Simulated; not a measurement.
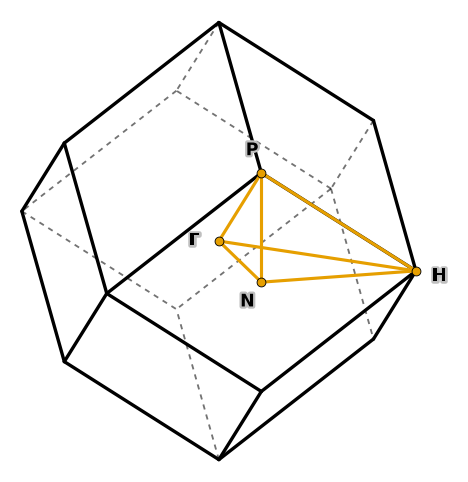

The figure shows the first Brillouin zone with its special points and a band path. Crystal: Au, the input geometry of an electronic-structure calculation (not necessarily at equilibrium); the starting structure was generated, so it need not be a known form of this composition. Geometry calculated from the standardised cell; symmetry tolerance 0.002 Å.

Labels and path follow the convention of Hinuma et al. (2017), as computed by seekpath.

### What lattice type do the shape and the labels point to?

A body-centred cubic lattice (cI; extended symbol cI1). The zone is a rhombic dodecahedron in its combinatorial type: 12 faces (12 with 4 edges), 24 edges, 14 vertices.

### Write the standard path through the labelled points.

Γ–H–N–Γ–P–H | P–N

The PBE single point behind this took 0.8 s on 2 threads (processor not recorded). The program was a development build.
